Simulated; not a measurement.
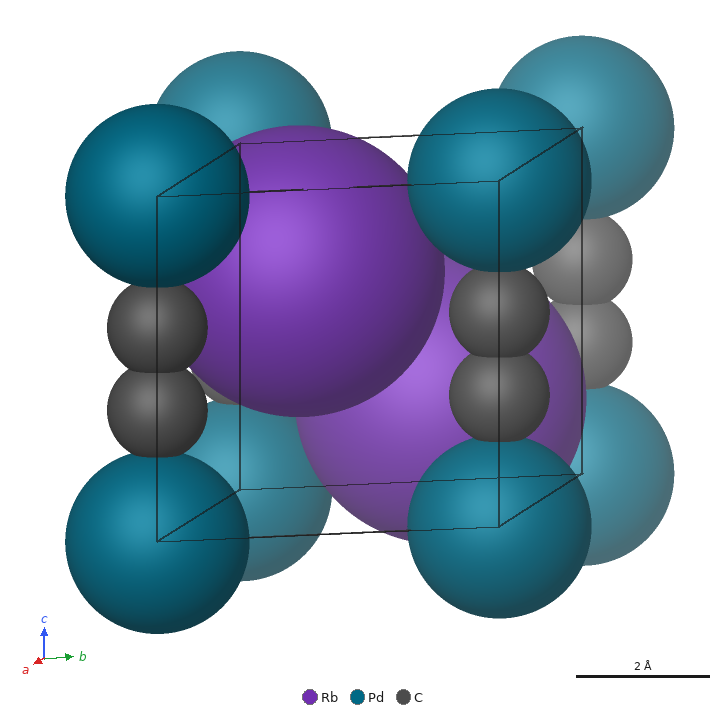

Shown here is a space-filling view of the crystal, taken slightly off an axis. The lines enclose the conventional unit cell; boundary atoms appear with their images.

Rb2PdC2, space group P-3m1 (No. 164), a = 5.382 Å, b = 5.382 Å, c = 5.274 Å, α = 90.00°, β = 90.00°, γ = 120.00°. The starting point was a structure listed in the Materials Project. Earlier steps of the study, as a rule a relaxation of our own, may have changed the cell and positions, so they can lie some per cent off the listed ones. It was run through an electronic-structure code as a DFT input.

This one geometry was computed with an electronic-structure code (DFT, plane waves, PAW) at six levels of theory: r2SCAN, PBE0, PBE, LDA, PBE with spin-orbit coupling and HSE06. It was relaxed beforehand with r2SCAN.

**Which level gives the highest pressure at this volume, and what does that say about its equilibrium volume?**

Highest: PBE (1.0 GPa) and PBE with spin-orbit coupling (1.0 GPa), which points to the largest equilibrium volume. Lowest, with the smallest volume: LDA (-2.5 GPa). Levels within 0.5 GPa of each other can't be told apart.

**How does the band gap change with the level of theory?**

PBE with spin-orbit coupling: a gap of 1.50 eV, direct; LDA: a gap of 1.50 eV, direct; PBE: a gap of 1.58 eV, direct; r2SCAN: a gap of 1.74 eV, direct; HSE06: a gap of 2.43 eV, direct; PBE0: a gap of 3.11 eV, direct.

**Collect the results in a table.**

| level | cutoff (eV) | k-mesh of the run's cell | gap (eV) | pressure (GPa) |
| --- | --- | --- | --- | --- |
| r2SCAN | 500 | 6×6×6 | 1.74 | 0.0 |
| PBE0 | 420 | 6×6×4 | 3.11 | 0.2 |
| PBE | 420 | 6×6×6 | 1.58 | 1.0 |
| LDA | 420 | 6×6×6 | 1.50 | -2.5 |
| PBE with spin-orbit coupling | 420 | 6×6×6 | 1.50 | 1.0 |
| HSE06 | 420 | 6×6×4 | 2.43 | 0.3 |

Gaps are taken on the k-mesh or band path of each run.

Run times: 6 timed runs behind this (inputs of 5 atoms) took 1.5 to 73 s of wall time each (median 7.6 s), on 4 threads of Intel Xeon Platinum 8488C (Sapphire Rapids). Of these: LDA single point, 1.5 s; PBE band structure, 2.5 s; r2SCAN single point, 3.5 s; PBE0 single point, 71 s; HSE06 single point, 73 s. Launch command: `dft run input.yaml --threads 4 --pin off --max-ram 5529MiB --backend cpu --events-out ev --progress --plain --runs-dir out`. Each time covers all that its run computed. The hosts were shared with other jobs. The program was a development build.
